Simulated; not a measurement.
Structure data:

```
Ga P
1.0
     5.50507    0.00000    0.00000
     0.00000    2.75254   -2.75254
     0.00000   12.50025   12.50025
Ga P
6 6
Direct
  0.00000 0.00000 0.33485
  0.50000 0.50000 0.44495
  0.00000 0.00000 0.55505
  0.50000 0.50000 0.66515
  0.00000 0.00000 0.77525
  0.50000 0.50000 0.22475
  0.75000 0.00000 0.44495
  0.25000 0.50000 0.55505
  0.75000 0.00000 0.66515
  0.25000 0.50000 0.77525
  0.75000 0.00000 0.22475
  0.25000 0.50000 0.33485
```

Summarise the structure in words.

Answer. The structure is one of GaP. The cell comprises 6 formula units: 6 Ga, 6 P. Ga takes three kinds of site: two a cell with four P in a tetrahedral arrangement at 2.38 Å; two a cell with four P in a tetrahedral arrangement at 2.38 Å; two a cell with three P in a trigonal pyramidal arrangement at 2.38 Å. P takes three kinds of site: two a cell with four Ga in a tetrahedral arrangement at 2.38 Å; two a cell with four Ga in a tetrahedral arrangement at 2.38 Å; two a cell with three Ga in a trigonal pyramidal arrangement at 2.38 Å. The contacts within bonding distance build GaP layers parallel to (001).

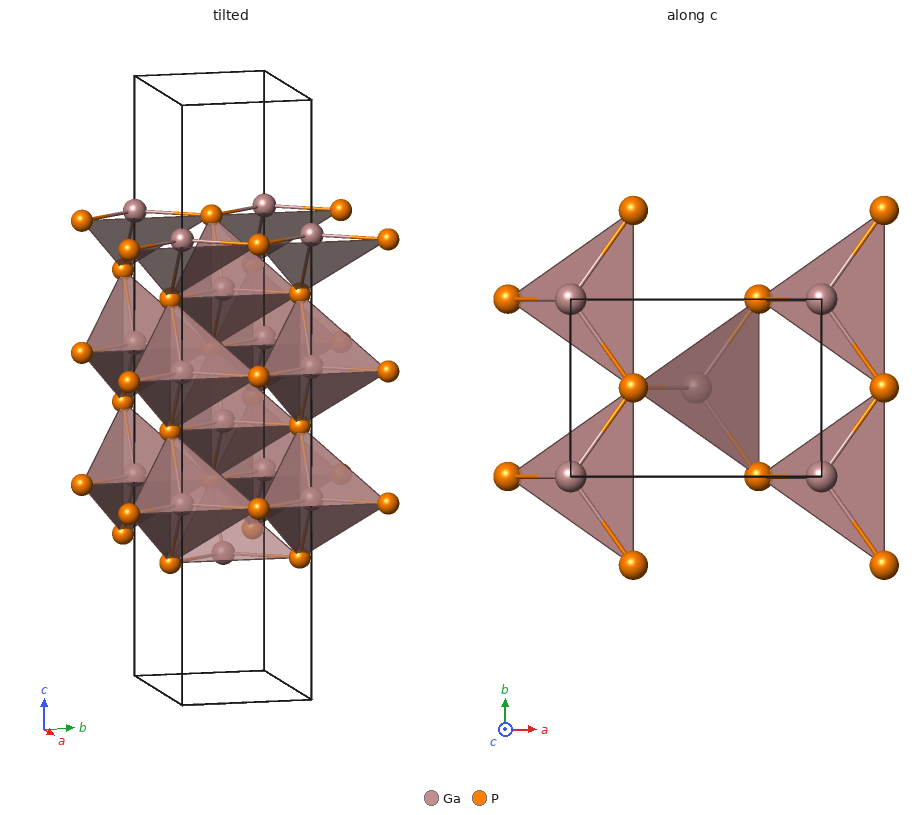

We look at a polyhedral model of the crystal slightly off an axis and along the c axis. One simulation cell is framed, with atoms on its boundary repeated. Some neighbours outside the box are added.

The structure was taken from a structure as deposited in the Crystallography Open Database. The crystal was then opened or pressed together across a cut. It was run through an electronic-structure code as a DFT input.

At this level of theory the run's own cell isn't at rest (force components up to 1.2 eV/Å), so its distances can differ from those at equilibrium, the more so the softer the solid.

Cost: the PBE single point behind this (12 atoms in its input) took 26 s of wall time on 2 threads of Intel Xeon Platinum 8259CL (Skylake/Cascade Lake), with a peak memory of 0.9 GiB. The command was `dft run input.yaml --threads 2 --pin off --max-ram 5120MiB --backend cpu --events-out ev --progress --plain --runs-dir out`. The host was shared, and the program was a development build.
